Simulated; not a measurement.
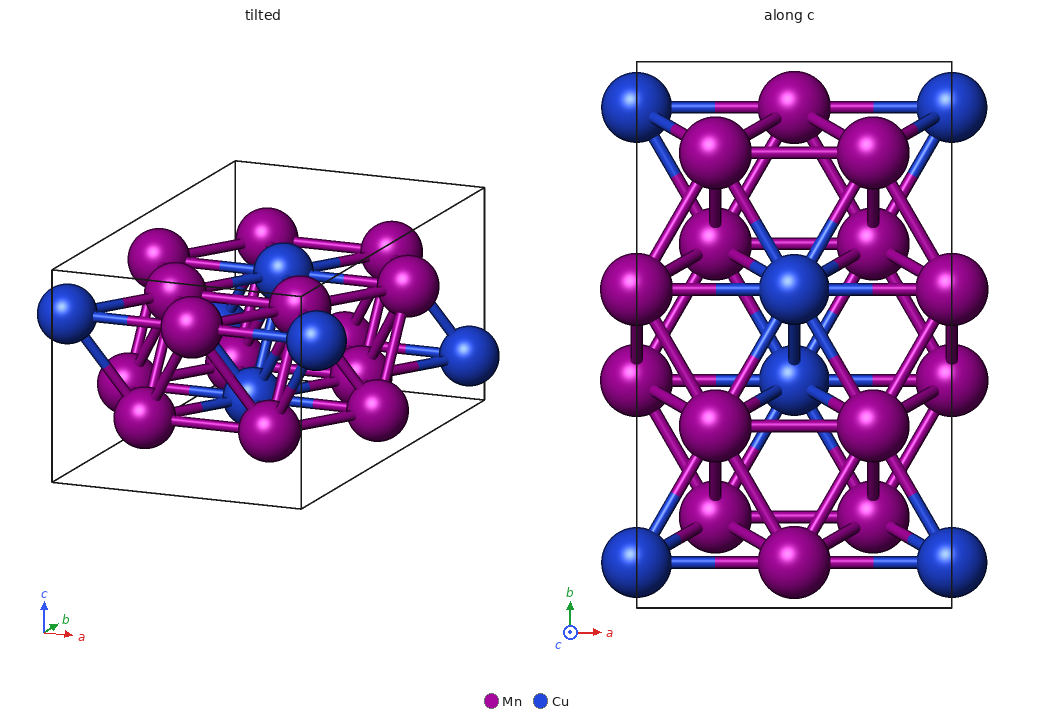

We look at a ball-and-stick model of the crystal slightly off an axis and along the c axis. The outline marks the conventional unit cell. Cell: a = 5.006 Å, b = 8.670 Å, c = 4.061 Å, α = 90.00°, β = 90.00°, γ = 90.00°.

What can be read from this drawing?

The formula is Mn3Cu. It is base-centred orthorhombic, space group Cmcm (No. 63). The cell has 16 atoms, namely 12 Mn, 4 Cu. The Cu atoms are each bonded to ten Mn and two Cu in an anticuboctahedral arrangement (about 2.5 Å to Mn, 2.5 Å to Cu). Mn takes two kinds of site: 8g with eight Mn and four Cu in an anticuboctahedral arrangement (about 2.5 Å to Mn, 2.5 Å to Cu); 4c with ten Mn and two Cu in an anticuboctahedral arrangement (about 2.5 Å to Mn, 2.5 Å to Cu). The bonds build a three-dimensional framework.

The initial geometry was a structure listed in the Materials Project, with elements exchanged, so it need not be a known form of the compound. Earlier steps of the study may have refined or changed the cell and positions. It was set up as input for a calculation with the program.

The PBE cell relaxation behind this (8 atoms in its input) was stopped at its time limit after 10 min of wall time on one thread of Arm Neoverse V1, with a peak memory of 1.9 GiB. The host was shared, and the program was a development build.
